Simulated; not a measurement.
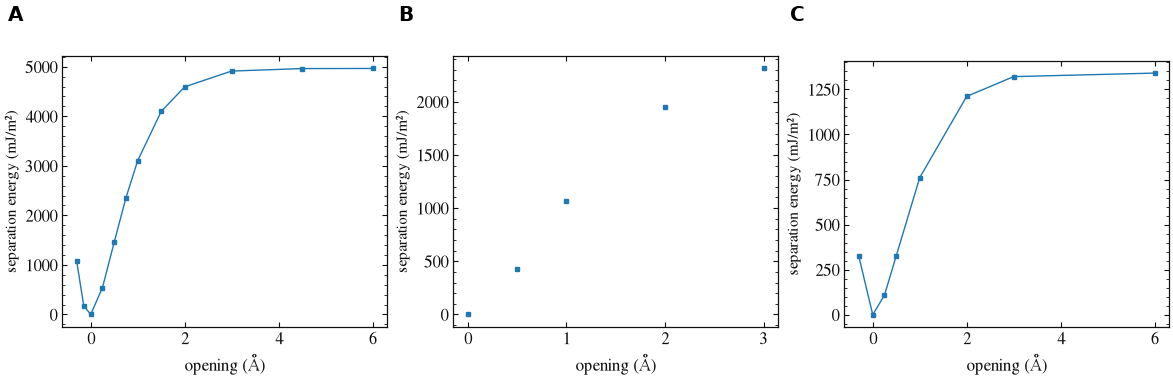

Each panel shows the separation energy against opening for one of these solids: Al₃Cu, Pm-3m (No. 221), 14.7 Å³/atom; Ge, Fmmm (No. 69), 18.4 Å³/atom; Rh, Fm-3m (No. 225), 13.8 Å³/atom.

Calculation: rigid opening of a crystal across a plane by lengthening cell vector c along the normal, one cut a cell, unrelaxed, by plane-wave density functional theory with PAW datasets, free energies less that of the undisturbed cell, pressure positive in compression; scalar-relativistic. Level: PBEsol, no spin polarisation.

**Match the panels to the solids.**

A is Rh (separation energy from 0.0 mJ/m² to 4966.1 mJ/m²); B is Al₃Cu (separation energy from 0.0 mJ/m² to 2312.9 mJ/m²); C is Ge (separation energy from 0.0 mJ/m² to 1340.6 mJ/m²).

For Rh, limits of the calculation: reference crystal is not relaxed.

Time and hardware: 25 of the runs behind this (PBEsol single point; inputs of 6 to 16 atoms) needed 17 s to 2.1 min of wall time each (median 45 s), on 2 threads of Arm Neoverse V2. The hosts were shared with other jobs. The program was a development build.
